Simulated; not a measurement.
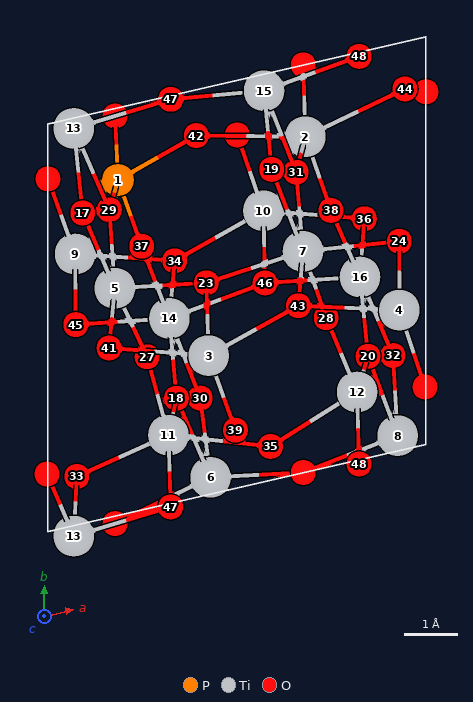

*The input geometry (ball-and-stick view of the cell of the calculation, along the c axis; atoms are numbered from 1 in the order of the input). An atom can appear more than once, as a periodic image.*

# Single-point calculation of Ti15PO32 (part 1 of 3)

- system: Ti15PO32 (defect cell, 48 atoms in the cell)
- method: DFT PBE, scalar-relativistic, plane waves, PAW, spin-polarised

The structure derives from a Materials Project entry. Figures and captions count atoms from 1; the log counts them from 0 in places.

Log
```
Engine: dft, x86_64-unknown-linux-gnu
Pseudopotentials: kind: paw
Pseudopotential: P, paw, valence charge 5, recommended cutoff 420 eV (normal), P.paw
Pseudopotential: Ti, paw, valence charge 12, recommended cutoff 420 eV (normal), Ti.paw
Pseudopotential: O, paw, valence charge 6, recommended cutoff 420 eV (normal), O.paw
Functional definition: PBE
  parameter kappa = 0.804
  parameter beta = 0.06672455060314922
  exchange = pbe_x(kappa = kappa, mu = beta*pi^2/3)
  correlation = pbe_c(beta = beta)
Crystal: 48 atoms, lattice volume = 586.825 Å³
Basis set: ecut = 420 eV, 11453 PW (Γ), exchange–correlation on 108×108×144 points (8 copies of the dense FFT grid, shifted against one another)
Bands: 238, of which v1, the nominal top of the filled ones, is band 189 counted from 1 (188 counted from 0)
Symmetry: 1 space group operations
Space group: P1 (ITA 1), of the structure as read, at distance tolerance 8.4e-5 Å
Magnetic group: BNS 1.1 (UNI 1), of the structure as read, at distance tolerance 8.4e-5 Å
k-points: 4
Non-local potential: P, projectors of the file, l = 0: 2, l = 1: 2, l = 2: 2
Non-local potential: Ti, projectors of the file, l = 0: 3, l = 1: 2, l = 2: 3, l = 3: 1
Non-local potential: O, projectors of the file, l = 0: 2, l = 1: 2, l = 2: 1
PAW form: soft (Blöchl's): semilocal exchange-correlation on the pseudo side does not see the compensation charge
PAW one-centre angular grid: P, 110 points (default); XC on 64 Gauss nodes
PAW one-centre angular grid: Ti, 590 points (default); XC on 64 Gauss nodes
PAW one-centre angular grid: O, 110 points (default); XC on 64 Gauss nodes
Initial density: superposition of atomic densities (chi_scale 0.1, normalization cell, long waves kept (reshape's long-wave potential 0.43 eV rms))
Starting moments: Σ|m| = 1.2 μB on 6 of 48 sites
Initial wavefunctions: pseudopotential atomic-orbital guess
Functional: x = pbe(κ = 0.804, μ = 0.2195149727645171), c = pbe(β = 0.06672455060314922)
SCF iter   1: F=—  HF=-56478.927027 eV  |F-HF|=—  |Δ(HF+E_count)|=         —  Δρ=4.06e-2 (↑4.06e-2 ↓3.66e-2)  dr2=8.98e1  dr2_m=1.15e-1  M=0.001 μB ∫|m|=0.394 μB  β_m=0.30  ethr=3.10e-3  ⟨swp⟩=5.4  Hψ=7144  notcnv=0  defer=22
Mixer restart at iter 1: flushing history
preconditioner: auto → Resta (q_TF=auto, 2.534 Å⁻¹)  ε∞=7.7  [insulator: Δε(μ)=0.182 eV  Ē_g=9.506 eV  σ=0.050 eV  W_gap=0.99  n_scr=158 (ndim 8)  ℏωp=24.6 eV  f_vac=0.045  D(μ)=0.35/eV (n_scr^D=0)  ε∞_Penn≈7.7]
spin=Collinear: Resta preconditioning applied to the charge; magnetization (m = ρ↑ − ρ↓) channel mixes plain (no charge-response kernel on spin).
SCF iter   2: F=—  HF=-56464.729095 eV  |F-HF|=—  |Δ(HF+E_count)|=    1.42e1  Δρ=2.27e-2 (↑2.27e-2 ↓2.24e-2)  dr2=2.70e1  dr2_m=8.13e-2  M=-0.000 μB ∫|m|=0.186 μB  β_m=0.43  ethr=3.10e-3  ⟨swp⟩=2.0  Hψ=3070  notcnv=0  defer=290
SCF iter   3: F=—  HF=-56467.641682 eV  |F-HF|=—  |Δ(HF+E_count)|=    2.91e0  Δρ=1.48e-2 (↑1.39e-2 ↓1.48e-2)  dr2=6.52e0  dr2_m=1.94e-2  M=-0.002 μB ∫|m|=0.084 μB  β_m=0.49  ethr=3.10e-3  ⟨swp⟩=3.0  Hψ=3359  notcnv=0  defer=304
SCF iter   4: F=—  HF=-56470.891341 eV  |F-HF|=—  |Δ(HF+E_count)|=    3.25e0  Δρ=9.17e-3 (↑9.13e-3 ↓9.17e-3)  dr2=2.52e0  dr2_m=2.64e-3  M=-0.010 μB ∫|m|=0.047 μB  β_m=0.48  ethr=1.73e-3  ⟨swp⟩=3.2  Hψ=3400  notcnv=0  defer=288
SCF iter   5: F=—  HF=-56471.067474 eV  |F-HF|=—  |Δ(HF+E_count)|=   1.76e-1  Δρ=4.14e-3 (↑4.14e-3 ↓4.12e-3)  dr2=6.39e-1  dr2_m=3.09e-4  M=-0.012 μB ∫|m|=0.032 μB  β_m=0.61  ethr=6.69e-4  ⟨swp⟩=3.0  Hψ=2757  notcnv=0  defer=288
SCF iter   6: F=—  HF=-56471.151301 eV  |F-HF|=—  |Δ(HF+E_count)|=   8.38e-2  Δρ=3.95e-3 (↑3.94e-3 ↓3.95e-3)  dr2=6.25e-1  dr2_m=1.50e-5  M=-0.006 μB ∫|m|=0.016 μB  β_m=0.53  ethr=1.69e-4  ⟨swp⟩=3.8  Hψ=2876  notcnv=0  defer=288
SCF iter   7: F=—  HF=-56471.108767 eV  |F-HF|=—  |Δ(HF+E_count)|=   4.25e-2  Δρ=1.82e-3 (↑1.81e-3 ↓1.82e-3)  dr2=1.43e-1  dr2_m=2.53e-5  M=-0.014 μB ∫|m|=0.018 μB  β_m=0.52  ethr=1.66e-4  ⟨swp⟩=2.8  Hψ=2307  notcnv=0  defer=304
SCF iter   8: F=—  HF=-56471.127504 eV  |F-HF|=—  |Δ(HF+E_count)|=   1.87e-2  Δρ=1.19e-3 (↑1.18e-3 ↓1.19e-3)  dr2=5.43e-2  dr2_m=2.15e-5  M=-0.009 μB ∫|m|=0.016 μB  β_m=0.58  ethr=3.80e-5  ⟨swp⟩=2.6  Hψ=2623  notcnv=0  defer=304
SCF iter   9: F=—  HF=-56471.152991 eV  |F-HF|=—  |Δ(HF+E_count)|=   2.55e-2  Δρ=1.03e-3 (↑9.94e-4 ↓1.03e-3)  dr2=4.40e-2  dr2_m=9.71e-6  M=-0.015 μB ∫|m|=0.021 μB  β_m=0.50  ethr=1.44e-5  ⟨swp⟩=2.0  Hψ=2688  notcnv=0  defer=304
SCF iter  10: F=—  HF=-56471.159103 eV  |F-HF|=—  |Δ(HF+E_count)|=   6.11e-3  Δρ=5.27e-4 (↑5.16e-4 ↓5.27e-4)  dr2=1.03e-2  dr2_m=2.54e-6  M=-0.013 μB ∫|m|=0.020 μB  β_m=0.54  ethr=1.17e-5  ⟨swp⟩=2.0  Hψ=1922  notcnv=0  defer=304
SCF iter  11: F=—  HF=-56471.162473 eV  |F-HF|=—  |Δ(HF+E_count)|=   3.37e-3  Δρ=4.80e-4 (↑4.61e-4 ↓4.80e-4)  dr2=8.56e-3  dr2_m=2.26e-6  M=-0.015 μB ∫|m|=0.022 μB  β_m=0.46  ethr=2.73e-6  ⟨swp⟩=2.0  Hψ=2607  notcnv=0  defer=304
SCF iter  12: F=—  HF=-56471.163599 eV  |F-HF|=—  |Δ(HF+E_count)|=   1.13e-3  Δρ=1.46e-4 (↑1.46e-4 ↓1.41e-4)  dr2=7.92e-4  dr2_m=7.94e-7  M=-0.014 μB ∫|m|=0.023 μB  β_m=0.52  ethr=2.27e-6  ⟨swp⟩=1.5  Hψ=2083  notcnv=0  defer=304
SCF iter  13: F=—  HF=-56471.164265 eV  |F-HF|=—  |Δ(HF+E_count)|=   6.66e-4  Δρ=8.14e-5 (↑8.14e-5 ↓7.86e-5)  dr2=1.93e-4  dr2_m=7.16e-7  M=-0.016 μB ∫|m|=0.025 μB  β_m=0.64  ethr=2.10e-7  ⟨swp⟩=2.0  Hψ=2687  notcnv=0  defer=304
SCF iter  14: F=—  HF=-56471.164623 eV  |F-HF|=—  |Δ(HF+E_count)|=   3.58e-4  Δρ=5.61e-5 (↑5.27e-5 ↓5.61e-5)  dr2=8.81e-5  dr2_m=9.34e-7  M=-0.018 μB ∫|m|=0.029 μB  β_m=0.66  ethr=5.12e-8  ⟨swp⟩=2.0  Hψ=2917  notcnv=0  defer=304
SCF iter  15: F=—  HF=-56471.164610 eV  |F-HF|=—  |Δ(HF+E_count)|=   1.23e-5  Δρ=4.07e-5 (↑3.43e-5 ↓4.07e-5)  dr2=4.36e-5  dr2_m=1.10e-6  M=-0.020 μB ∫|m|=0.032 μB  β_m=0.65  ethr=2.34e-8  ⟨swp⟩=2.0  Hψ=2716  notcnv=0  defer=304
SCF iter  16: F=—  HF=-56471.164622 eV  |F-HF|=—  |Δ(HF+E_count)|=   1.16e-5  Δρ=4.08e-5 (↑4.08e-5 ↓3.03e-5)  dr2=4.29e-5  dr2_m=1.22e-6  M=-0.021 μB ∫|m|=0.035 μB  β_m=0.55  ethr=1.16e-8  ⟨swp⟩=2.0  Hψ=2571  notcnv=0  defer=304
SCF iter  17: F=—  HF=-56471.164622 eV  |F-HF|=—  |Δ(HF+E_count)|=   2.23e-7  Δρ=2.34e-5 (↑1.49e-5 ↓2.34e-5)  dr2=4.63e-6  dr2_m=1.48e-6  M=-0.023 μB ∫|m|=0.037 μB  β_m=0.78  ethr=1.14e-8  ⟨swp⟩=1.9  Hψ=2298  notcnv=0  defer=304
SCF iter  18: F=—  HF=-56471.164627 eV  |F-HF|=—  |Δ(HF+E_count)|=   5.82e-6  Δρ=2.57e-5 (↑1.88e-5 ↓2.57e-5)  dr2=3.77e-6  dr2_m=2.09e-6  M=-0.028 μB ∫|m|=0.045 μB  β_m=0.78  ethr=1.23e-9  ⟨swp⟩=2.4  Hψ=3442  notcnv=0  defer=304
SCF iter  19: F=—  HF=-56471.164631 eV  |F-HF|=—  |Δ(HF+E_count)|=   3.47e-6  Δρ=2.56e-5 (↑2.56e-5 ↓2.42e-5)  dr2=3.72e-6  dr2_m=2.65e-6  M=-0.031 μB ∫|m|=0.051 μB  β_m=0.89  ethr=1.00e-9  ⟨swp⟩=2.2  Hψ=3432  notcnv=0  defer=304
SCF iter  20: F=—  HF=-56471.164635 eV  |F-HF|=—  |Δ(HF+E_count)|=   3.86e-6  Δρ=2.83e-5 (↑2.83e-5 ↓2.46e-5)  dr2=3.93e-6  dr2_m=3.21e-6  M=-0.035 μB ∫|m|=0.057 μB  β_m=0.94  ethr=9.87e-10  ⟨swp⟩=2.0  Hψ=3426  notcnv=0  defer=304
SCF iter  21: F=-56471.164468 eV  HF=-56471.164659 eV  |F-HF|=1.91e-4  |Δ(HF+E_count)|=   2.42e-5  Δρ=9.36e-5 (↑6.19e-5 ↓9.36e-5)  dr2=2.04e-4  dr2_m=5.90e-6  M=-0.043 μB ∫|m|=0.069 μB  β_m=0.61  ethr=9.87e-10  ⟨swp⟩=2.6  Hψ=3432  notcnv=0  defer=304  recentre
SCF iter  22: F=-56471.164641 eV  HF=-56471.164641 eV  |F-HF|=3.07e-7  |Δ(HF+E_count)|=   1.81e-5  Δρ=3.32e-5 (↑3.32e-5 ↓2.37e-5)  dr2=2.74e-6  dr2_m=4.12e-6  M=-0.041 μB ∫|m|=0.066 μB  β_m=0.50  ethr=9.87e-10  ⟨swp⟩=2.4  Hψ=3426  notcnv=0  defer=304
SCF iter  23: F=-56471.164657 eV  HF=-56471.164654 eV  |F-HF|=3.62e-6  |Δ(HF+E_count)|=   1.26e-5  Δρ=3.62e-5 (↑3.21e-5 ↓3.62e-5)  dr2=9.00e-7  dr2_m=6.19e-6  M=-0.051 μB ∫|m|=0.082 μB  β_m=0.49  ethr=7.27e-10  ⟨swp⟩=2.2  Hψ=3408  notcnv=0  defer=304
SCF iter  24: F=-56471.164685 eV  HF=-56471.164680 eV  |F-HF|=4.94e-6  |Δ(HF+E_count)|=   2.65e-5  Δρ=4.63e-5 (↑3.84e-5 ↓4.63e-5)  dr2=2.23e-6  dr2_m=9.51e-6  M=-0.067 μB ∫|m|=0.109 μB  β_m=0.75  ethr=2.39e-10  ⟨swp⟩=2.9  Hψ=3608  notcnv=0  defer=304
SCF iter  25: F=-56471.164733 eV  HF=-56471.164735 eV  |F-HF|=2.06e-6  |Δ(HF+E_count)|=   5.47e-5  Δρ=6.17e-5 (↑3.96e-5 ↓6.17e-5)  dr2=1.24e-5  dr2_m=1.32e-5  M=-0.094 μB ∫|m|=0.154 μB  β_m=0.76  ethr=2.39e-10  ⟨swp⟩=3.4  Hψ=4901  notcnv=0  defer=304
SCF iter  26: F=-56471.164765 eV  HF=-56471.164823 eV  |F-HF|=5.71e-5  |Δ(HF+E_count)|=   8.78e-5  Δρ=6.78e-5 (↑3.42e-5 ↓6.78e-5)  dr2=6.70e-5  dr2_m=8.85e-6  M=-0.137 μB ∫|m|=0.225 μB  β_m=0.75  ethr=2.39e-10  ⟨swp⟩=3.5  Hψ=4943  notcnv=0  defer=304
SCF iter  27: F=-56471.164668 eV  HF=-56471.164698 eV  |F-HF|=2.98e-5  |Δ(HF+E_count)|=   1.25e-4  Δρ=6.05e-5 (↑6.05e-5 ↓2.64e-5)  dr2=3.75e-5  dr2_m=8.48e-6  M=-0.075 μB ∫|m|=0.122 μB  β_m=0.26  ethr=2.39e-10  ⟨swp⟩=4.0  Hψ=5259  notcnv=0  defer=304  recentre
SCF iter  28: F=-56471.164624 eV  HF=-56471.164798 eV  |F-HF|=1.75e-4  |Δ(HF+E_count)|=   1.01e-4  Δρ=9.95e-5 (↑9.95e-5 ↓3.07e-5)  dr2=1.93e-4  dr2_m=1.38e-5  M=-0.193 μB ∫|m|=0.323 μB  β_m=0.75  ethr=2.39e-10  ⟨swp⟩=4.5  Hψ=5714  notcnv=0  defer=304  recentre
SCF iter  29: F=-56471.164818 eV  HF=-56471.164821 eV  |F-HF|=3.23e-6  |Δ(HF+E_count)|=   2.30e-5  Δρ=3.54e-5 (↑3.54e-5 ↓2.79e-5)  dr2=6.70e-6  dr2_m=4.55e-6  M=-0.136 μB ∫|m|=0.225 μB  β_m=0.68  ethr=2.39e-10  ⟨swp⟩=4.1  Hψ=5289  notcnv=0  defer=304
SCF iter  30: F=-56471.164836 eV  HF=-56471.164839 eV  |F-HF|=2.32e-6  |Δ(HF+E_count)|=   1.72e-5  Δρ=1.96e-5 (↑1.96e-5 ↓1.93e-5)  dr2=3.68e-6  dr2_m=1.65e-6  M=-0.149 μB ∫|m|=0.248 μB  β_m=0.44  ethr=2.39e-10  ⟨swp⟩=3.4  Hψ=4240  notcnv=0  defer=304
SCF iter  31: F=-56471.164815 eV  HF=-56471.164836 eV  |F-HF|=2.05e-5  |Δ(HF+E_count)|=   3.04e-6  Δρ=4.20e-5 (↑4.20e-5 ↓1.06e-5)  dr2=2.37e-5  dr2_m=2.94e-6  M=-0.177 μB ∫|m|=0.297 μB  β_m=0.84  ethr=2.39e-10  ⟨swp⟩=3.5  Hψ=4955  notcnv=0  defer=304  recentre
SCF iter  32: F=-56471.164844 eV  HF=-56471.164845 eV  |F-HF|=1.05e-6  |Δ(HF+E_count)|=   9.58e-6  Δρ=1.65e-5 (↑6.09e-6 ↓1.65e-5)  dr2=1.57e-6  dr2_m=5.95e-7  M=-0.159 μB ∫|m|=0.266 μB  β_m=0.92  ethr=2.39e-10  ⟨swp⟩=3.2  Hψ=4826  notcnv=0  defer=304
SCF iter  33: F=-56471.164841 eV  HF=-56471.164847 eV  |F-HF|=5.91e-6  |Δ(HF+E_count)|=   1.71e-6  Δρ=1.74e-5 (↑1.74e-5 ↓1.16e-5)  dr2=6.36e-6  dr2_m=2.00e-7  M=-0.162 μB ∫|m|=0.271 μB  β_m=0.92  ethr=2.39e-10  ⟨swp⟩=2.6  Hψ=3474  notcnv=0  defer=304  recentre
SCF iter  34: F=-56471.164838 eV  HF=-56471.164848 eV  |F-HF|=9.49e-6  |Δ(HF+E_count)|=   7.78e-7  Δρ=1.73e-5 (↑1.73e-5 ↓1.62e-5)  dr2=9.96e-6  dr2_m=4.10e-8  M=-0.165 μB ∫|m|=0.275 μB  β_m=0.92  ethr=2.39e-10  ⟨swp⟩=2.2  Hψ=3447  notcnv=0  defer=304  recentre
SCF iter  35: F=-56471.164840 eV  HF=-56471.164847 eV  |F-HF|=7.05e-6  |Δ(HF+E_count)|=   5.25e-7  Δρ=2.23e-5 (↑5.90e-6 ↓2.23e-5)  dr2=7.72e-6  dr2_m=4.47e-7  M=-0.163 μB ∫|m|=0.274 μB  β_m=0.33  ethr=2.39e-10  ⟨swp⟩=2.2  Hψ=3432  notcnv=0  defer=304  recentre
SCF iter  36: F=-56471.164845 eV  HF=-56471.164846 eV  |F-HF|=7.03e-7  |Δ(HF+E_count)|=   1.15e-6  Δρ=1.16e-5 (↑7.29e-6 ↓1.16e-5)  dr2=9.99e-7  dr2_m=3.50e-7  M=-0.161 μB ∫|m|=0.269 μB  β_m=0.58  ethr=2.39e-10  ⟨swp⟩=2.4  Hψ=3423  notcnv=0  defer=304
SCF iter  37: F=-56471.164847 eV  HF=-56471.164847 eV  |F-HF|=2.41e-7  |Δ(HF+E_count)|=   8.65e-7  Δρ=6.69e-6 (↑2.77e-6 ↓6.69e-6)  dr2=3.30e-7  dr2_m=1.07e-7  M=-0.165 μB ∫|m|=0.276 μB  β_m=0.79  ethr=2.39e-10  ⟨swp⟩=2.5  Hψ=3622  notcnv=0  defer=304
SCF iter  38: F=-56471.164847 eV  HF=-56471.164847 eV  |F-HF|=3.49e-7  |Δ(HF+E_count)|=   1.94e-7  Δρ=5.00e-6 (↑3.25e-6 ↓5.00e-6)  dr2=3.86e-7  dr2_m=2.17e-8  M=-0.165 μB ∫|m|=0.275 μB  β_m=0.59  ethr=8.75e-11  ⟨swp⟩=2.2  Hψ=3416  notcnv=0  defer=304
SCF iter  39: F=-56471.164847 eV  HF=-56471.164847 eV  |F-HF|=1.15e-8  |Δ(HF+E_count)|=   2.14e-8  Δρ=7.04e-7 (↑5.72e-7 ↓7.04e-7)  dr2=1.27e-8  dr2_m=5.55e-10  M=-0.165 μB ∫|m|=0.274 μB  β_m=0.51  ethr=8.75e-11  ⟨swp⟩=2.0  Hψ=3386  notcnv=0  defer=304
SCF iter  40: F=-56471.164847 eV  HF=-56471.164847 eV  |F-HF|=1.52e-9  |Δ(HF+E_count)|=  5.31e-10  Δρ=2.07e-7 (↑2.07e-7 ↓1.99e-7)  dr2=1.76e-9  dr2_m=4.77e-11  M=-0.165 μB ∫|m|=0.275 μB  ethr=3.36e-12  ⟨swp⟩=12.6  Hψ=9767  notcnv=0
SCF 1 converged in 40 iterations: F = -56471.164847 eV  dr2 = 1.76e-9
  greatest PAW one-centre occupation: 0.999 electrons in one spin orbital (limit 2), on the Ti atom at site 6 (counted from 0), in its partial waves of l = 0
```

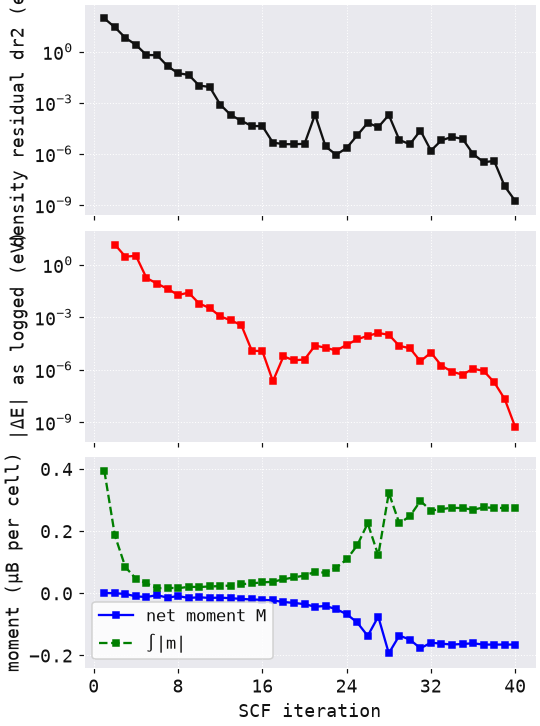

*Convergence of the self-consistent field: density residual dr2, size of the energy change and magnetic moment against the SCF iteration.*

The residual falls unevenly and jumps up by a factor of two or more 7 times on the way down. The net moment goes from 0.0 to −0.2 μB per cell.

```
at 6 of the mixer's solves, the last at iteration 25, it left a direction of its history that read negative out of its fit and stepped the other way along it
SCF converged after 40 iterations
Magnetization: -0.1648 μB (188.4176 up, 188.5824 down)
Absolute magnetization: 0.2738 μB (∫|ρ↑−ρ↓|, with the PAW one-centre terms)
Spin contamination: 0.0111 ħ² per cell (⟨S²⟩ above its minimum at these occupations)
```

Timing: the run behind this (48 atoms in its input) needed 2 min (wall time) on 4 threads of AMD EPYC 9R45 (Zen 5), with a peak memory of 3 GiB. Command: `dft run input.yaml --threads 4 --pin off --max-ram 10240MiB --backend cpu --events-out ev --progress --plain --runs-dir out`. The host was shared, and the program was a development build.
